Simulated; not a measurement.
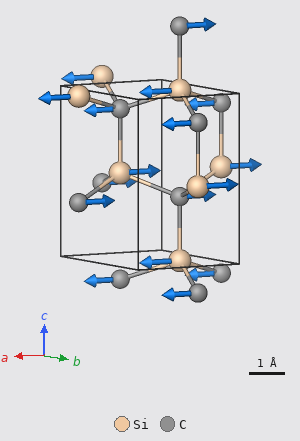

The lowest optical mode of a crystal of SiC, space group P6₃mc (No. 186), at the zone centre. Displacements are drawn as blue arrows; their common scale and sign are arbitrary. The picture is a ball-and-stick view of the cell of the calculation, seen from a free direction.

All numbers below come from DFT PBE, scalar-relativistic, plane waves, PAW.

Input
```yaml
crystal:
  lattice:
    - [3.0919751426, 0.0, 0.0]
    - [-1.5459875713, 2.6777290214, 0.0]
    - [0.0, 0.0, 5.0742780818]
  atoms:
    - { symbol: Si, position: [0.3333333333, 0.6666666667, 0.0045797642] }
    - { symbol: Si, position: [0.6666666667, 0.3333333333, 0.5045797642] }
    - { symbol: C, position: [0.3333333333, 0.6666666667, 0.3804202358] }
    - { symbol: C, position: [0.6666666667, 0.3333333333, 0.8804202358] }
basis:
  ecutwfc: 420
kpoints:
  mp_grid: { grid: [12, 12, 6] }
hamiltonian:
  xc: pbe
scf:
  occupations: { method: fixed }
output:
  eigenvalues: true
phonons:
  method: dfpt
  dielectric: true
  rigid_motions: translations
  raman: true
  eigenvectors: true
```

Command:
```bash
dft run input.yaml --threads 1 --pin off --max-ram 3072MiB --backend cpu --events-out ev --progress --plain --runs-dir out
```

Frequencies are those without the non-analytic (LO–TO) term.

### Is this crystal at a minimum with respect to the drawn distortion?

Yes: this softest mode has a real frequency, and so have all others here. That speaks for this wave vector alone: the rest of the zone isn't judged here. This is the E₂ mode (doubly degenerate; one member of the set is drawn) at 257 cm⁻¹, the lowest optical level, Raman-active by symmetry. All motion is along a; atoms of one kind move against one another, with no net shift of any sublattice; it mainly bends the C–Si bonds; the kinetic energy is shared as Si 74 %, C 26 %.

The PBE phonon run behind this took 10 min on one thread of Intel Xeon Platinum 8259CL (Skylake/Cascade Lake), with a peak memory of 1.7 GiB. The host was shared with other jobs. The program was a development build.
